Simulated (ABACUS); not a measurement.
**Electronic-structure run of ZnS (part 2 of 2)**

Continued. System: ZnS (F-43m, 2 atoms in the cell). Method: Kohn-Sham DFT of a periodic cell, HCTH407, SPMS ONCV 1.0 PBE, no spin polarisation (ABACUS 3.10.1); cutoff 1142.88 eV, 7×7×7 k-mesh, fermi-dirac of 0.05 eV. The structure derives from an entry of the Crystallography Open Database.

Geometry of the input (Å; fractional positions):
```
0.0000  2.7020  2.7020
2.7020  0.0000  2.7020
2.7020  2.7020  0.0000
Zn 0.7500  0.7500  0.7500
S  0.0000  0.0000  0.0000
```

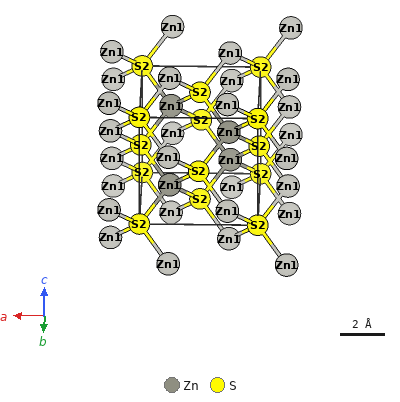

Fig. 1: The structure as given in the input (ball-and-stick view of the cell 4 times as large as that of the calculation, set on its symmetry axes, seen at an oblique angle; neighbours outside the cell are drawn fainter; atoms are numbered from 1 in the order of the input).

Output, continued
```
----------------------------------------------------------
 E_KohnSham     -418.3637475675      -5692.1308035515
 E_Harris       -419.3035858425      -5704.9179592897
 E_Fermi        0.6344093540         8.6315820790
----------------------------------------------------------

 PW ALGORITHM --------------- ION=   1  ELEC=   2--------------------------------

 Density error is 0.00892105066987
                          Error Threshold = 0.000467369238783
----------------------------------------------------------
     Energy           Rydberg                 eV
----------------------------------------------------------
 E_KohnSham     -418.3900627022      -5692.4888393271
 E_Harris       -417.2681183454      -5677.2240032363
 E_Fermi        0.6754688789         9.1902255743
----------------------------------------------------------

 PW ALGORITHM --------------- ION=   1  ELEC=   3--------------------------------

 Density error is 0.000753014922403
                          Error Threshold = 3.43117333457e-05
----------------------------------------------------------
     Energy           Rydberg                 eV
----------------------------------------------------------
 E_KohnSham     -418.3921316010      -5692.5169881397
 E_Harris       -418.6081138694      -5695.4555776568
 E_Fermi        0.6767247755         9.2073129246
----------------------------------------------------------

 PW ALGORITHM --------------- ION=   1  ELEC=   4--------------------------------

 Density error is 6.2586706938e-05
                          Error Threshold = 2.89621124001e-06
----------------------------------------------------------
     Energy           Rydberg                 eV
----------------------------------------------------------
 E_KohnSham     -418.3923130649      -5692.5194570826
 E_Harris       -418.2886162032      -5691.1085888981
 E_Fermi        0.6784705628         9.2310655794
----------------------------------------------------------

 PW ALGORITHM --------------- ION=   1  ELEC=   5--------------------------------

 Density error is 2.62254950851e-06
                          Error Threshold = 2.40718103608e-07
----------------------------------------------------------
     Energy           Rydberg                 eV
----------------------------------------------------------
 E_KohnSham     -418.3923326901      -5692.5197240974
 E_Harris       -418.3802987029      -5692.3559933020
 E_Fermi        0.6801064398         9.2533228278
----------------------------------------------------------

 PW ALGORITHM --------------- ION=   1  ELEC=   6--------------------------------

 Density error is 1.85154130313e-07
                          Error Threshold = 1.00867288789e-08
----------------------------------------------------------
     Energy           Rydberg                 eV
----------------------------------------------------------
 E_KohnSham     -418.3923351884      -5692.5197580883
 E_Harris       -418.3971391172      -5692.5851188931
 E_Fermi        0.6806409006         9.2605945403
----------------------------------------------------------

 PW ALGORITHM --------------- ION=   1  ELEC=   7--------------------------------

 Density error is 6.27564729014e-09
                          Error Threshold = 7.12131270433e-10
----------------------------------------------------------
     Energy           Rydberg                 eV
----------------------------------------------------------
 E_KohnSham     -418.3923353873      -5692.5197607949
 E_KS(sigma->0) -418.3923353873      -5692.5197607949
 E_Harris       -418.3914669709      -5692.5079453831
 E_band         -46.5767509848       -633.7092077206
 E_one_elec     -318.7394659989      -4336.6729150626
 E_Hartree      164.1413563783       2233.2577241935
 E_xc           -49.1989129623       -669.3855516935
 E_Ewald        -214.5953128044      -2919.7190182323
 E_entropy(-TS) -0.0000000000        -0.0000000000
 E_descf        0.0000000000         0.0000000000
 E_exx          0.0000000000         0.0000000000
 E_Fermi        0.6806655615         9.2609300684
----------------------------------------------------------

 charge density convergence is achieved
 final etot is -5692.5197608 eV
 EFERMI = 9.2609300684 eV
The vacuum level is 10.765247646 eV

 STATE ENERGY(eV) AND OCCUPATIONS    NSPIN == 1
 1/20 kpoint (Cartesian) = 0.0000 0.0000 0.0000 (874 pws)
       1       -117.690     0.00583090
       2       -72.0426     0.00583090
       3       -72.0426     0.00583090
       4       -72.0426     0.00583090
       5       -5.41003     0.00583090
       6       0.848460     0.00583090
       7       0.848460     0.00583090
       8       0.848460     0.00583090
       9        1.27000     0.00583090
      10        1.27000     0.00583090
      11        7.53490     0.00583090
      12        7.53490     0.00583090
      13        7.53490     0.00583090
      14        10.2628    1.15690e-11
      15        14.3428    4.21795e-47
      16        14.3428    4.21795e-47
      17        14.3428    4.21795e-47
      18        19.3440        0.00000
      19        19.3440        0.00000
      20        20.3501        0.00000
      21        22.7662        0.00000
      22        22.7662        0.00000
      23        22.7662        0.00000

 2/20 kpoint (Cartesian) = 0.026435 0.026435 0.026435 (865 pws)
       1       -117.690      0.0466472
       2       -72.0427      0.0466472
       3       -72.0426      0.0466472
       4       -72.0426      0.0466472
       5       -5.26784      0.0466472
       6       0.870804      0.0466472
       7       0.871959      0.0466472
       8       0.871959      0.0466472
       9        1.26889      0.0466472
      10        1.26889      0.0466472
      11        6.29297      0.0466472
      12        7.36345      0.0466472
      13        7.36345      0.0466472
      14        11.1300    2.71667e-18
      15        14.3153    5.85213e-46
      16        14.6464    7.79117e-49
      17        14.6464    7.79117e-49
      18        18.7888    8.14768e-85
      19        18.7888    8.14768e-85
      20        21.1418        0.00000
      21        22.3381        0.00000
      22        24.1954        0.00000
      23        24.1954        0.00000

 3/20 kpoint (Cartesian) = 0.052871 0.052871 0.052871 (857 pws)
       1       -117.690      0.0466472
       2       -72.0427      0.0466472
       3       -72.0426      0.0466472
       4       -72.0426      0.0466472
       5       -4.91860      0.0466472
       6       0.918344      0.0466472
       7       0.918344      0.0466472
       8        1.00072      0.0466472
       9        1.27547      0.0466472
      10        1.27547      0.0466472
      11        4.38797      0.0466472
      12        7.01858      0.0466472
      13        7.01858      0.0466472
      14        11.5373    7.88709e-22
      15        14.9714    1.16945e-51
      16        14.9714    1.16945e-51
      17        15.3635    4.59524e-55
      18        18.9105    7.13901e-86
      19        18.9105    7.13901e-86
      20        20.4205        0.00000
      21        24.9541        0.00000
      22        26.6811        0.00000
      23        26.6811        0.00000

 4/20 kpoint (Cartesian) = 0.079306 0.079306 0.079306 (856 pws)
       1       -117.690      0.0466472
       2       -72.0428      0.0466472
       3       -72.0427      0.0466472
       4       -72.0427      0.0466472
       5       -4.60104      0.0466472
       6       0.946338      0.0466472
       7       0.946338      0.0466472
       8        1.29286      0.0466472
       9        1.29286      0.0466472
      10        1.35652      0.0466472
      11        2.88499      0.0466472
      12        6.77099      0.0466472
      13        6.77099      0.0466472
      14        11.3972    1.29713e-20
      15        14.8744    8.14471e-51
      16        14.8744    8.14471e-51
      17        16.8384    7.10555e-68
      18        20.3396        0.00000
      19        20.4413        0.00000
      20        20.4413        0.00000
      21        23.8317        0.00000
      22        24.4136        0.00000
      23        24.4136        0.00000

 5/20 kpoint (Cartesian) = 0.0000 0.0000 0.052871 (869 pws)
       1       -117.690      0.0349854
       2       -72.0427      0.0349854
       3       -72.0426      0.0349854
       4       -72.0426      0.0349854
       5       -5.22038      0.0349854
       6       0.850307      0.0349854
       7       0.893878      0.0349854
       8       0.893878      0.0349854
       9        1.25390      0.0349854
      10        1.28218      0.0349854
      11        6.35940      0.0349854
      12        7.06248      0.0349854
      13        7.06248      0.0349854
      14        11.5459    4.97484e-22
      15        13.5541    1.79526e-39
      16        15.1169    4.78379e-53
      17        15.1169    4.78379e-53
      18        17.6785    2.68813e-75
      19        19.5958        0.00000
      20        21.8902        0.00000
      21        23.5087        0.00000
      22        23.5087        0.00000
      23        23.6167        0.00000

 6/20 kpoint (Cartesian) = 0.026435 0.079306 0.026435 (858 pws)
       1       -117.690       0.139942
       2       -72.0427       0.139942
       3       -72.0427       0.139942
       4       -72.0427       0.139942
       5       -4.93867       0.139942
       6       0.892777       0.139942
       7       0.945418       0.139942
       8       0.966370       0.139942
       9        1.25328       0.139942
      10        1.29355       0.139942
      11        4.92900       0.139942
      12        6.66208       0.139942
      13        6.69949       0.139942
      14        12.2169    2.95633e-27
      15        13.5789    4.37095e-39
      16        15.4522    2.34147e-55
      17        15.7183    1.14241e-57
      18        17.7313    3.74625e-75
      19        19.7854        0.00000
      20        22.0704        0.00000
      21        24.3337        0.00000
      22        25.2808        0.00000
      23        26.3275        0.00000

[... levels at 14 further k points ...]

------------------------------------------------------------------------------------------
 TOTAL-FORCE (eV/Angstrom)
------------------------------------------------------------------------------------------
                       Zn1         0.0000000000         0.0000000000         0.0000000000
                        S1         0.0000000000         0.0000000000         0.0000000000
------------------------------------------------------------------------------------------

----------------------------------------------------------------
 TOTAL-STRESS (KBAR)
----------------------------------------------------------------
        58.2404209476         0.0000000000        -0.0000000000
         0.0000000000        58.2404209476        -0.0000000000
         0.0000000000        -0.0000000000        58.2404209476
----------------------------------------------------------------
 TOTAL-PRESSURE: 58.240421 KBAR

 --------------------------------------------
 !FINAL_ETOT_IS -5692.5197607948675795 eV
 --------------------------------------------
```

Standard output
```
ABACUS v3.10.1

               Atomic-orbital Based Ab-initio Computation at UStc

 dft_functional readin is: GGA_XC_HCTH_407
 dft_functional in pseudopot file is: PBE
 Please make sure this is what you need
 dft_functional readin is: GGA_XC_HCTH_407
 dft_functional in pseudopot file is: PBE
 Please make sure this is what you need

%%%%%%%%%%%%%%%%%%%%%%%%%%%%%%%%%%%%%%%%%%%%%%%%%%%%%%%%%%%%%%%%%%%%%%%%%%%%%%%%%%%%%%%%%%%%%%%%%%%%%%%%%
 Warning: the number of valence electrons in pseudopotential > 12 for Zn: [Ar] 3d10 4s2
 Pseudopotentials with additional electrons can yield (more) accurate outcomes, but may be less efficient.
 If you're confident that your chosen pseudopotential is appropriate, you can safely ignore this warning.
%%%%%%%%%%%%%%%%%%%%%%%%%%%%%%%%%%%%%%%%%%%%%%%%%%%%%%%%%%%%%%%%%%%%%%%%%%%%%%%%%%%%%%%%%%%%%%%%%%%%%%%%%

 UNIFORM GRID DIM        : 45 * 45 * 45
 UNIFORM GRID DIM(BIG)   : 45 * 45 * 45
func,idGGA_XC_HCTH_407 164
 ---------------------------------------------------------
 Self-consistent calculations for electrons
 ---------------------------------------------------------
 SPIN    KPOINTS         PROCESSORS  THREADS
 1       20              4           4
 ---------------------------------------------------------
 Use plane wave basis
 ---------------------------------------------------------
 ELEMENT NATOM       XC
 Zn      1
 S       1
 ---------------------------------------------------------
 Initial plane wave basis and FFT box
 ---------------------------------------------------------
 -------------------------------------------
 SELF-CONSISTENT :
 -------------------------------------------
 START CHARGE      : atomic
 ITER       ETOT/eV          EDIFF/eV         DRHO
 DA1     -5.69213080e+03   0.00000000e+00   1.2152e-01
 DA2     -5.69248884e+03  -3.58035776e-01   8.9211e-03
 DA3     -5.69251699e+03  -2.81488126e-02   7.5301e-04
 DA4     -5.69251946e+03  -2.46894296e-03   6.2587e-05
 DA5     -5.69251972e+03  -2.67014784e-04   2.6225e-06
 DA6     -5.69251976e+03  -3.39908505e-05   1.8515e-07
 DA7     -5.69251976e+03  -2.70661664e-06   6.2756e-09
----------------------------------------------------------------
 TOTAL-STRESS (KBAR)
----------------------------------------------------------------
        58.2404209476         0.0000000000        -0.0000000000
         0.0000000000        58.2404209476        -0.0000000000
         0.0000000000        -0.0000000000        58.2404209476
----------------------------------------------------------------
 TOTAL-PRESSURE: 58.240421 KBAR
```

Key numbers

```csv
quantity,value
outcome,converged
space group (tolerance 0.01 Å),F-43m (216)
electrons treated,26
free energy,−5692.5198 eV
Fermi energy of the self-consistent step,9.261 eV
gap on the k-point mesh,2.73 eV
pressure,5.82 GPa
largest force (length of the vector),under 0.001 eV/Å
```

Remarks

The cell is under a pressure of 5.8 GPa at this level, so it is not at its volume of zero pressure.

Hardware used: 4 MPI ranks of Intel Xeon Platinum 8488C (Sapphire Rapids). The host was shared with other jobs.
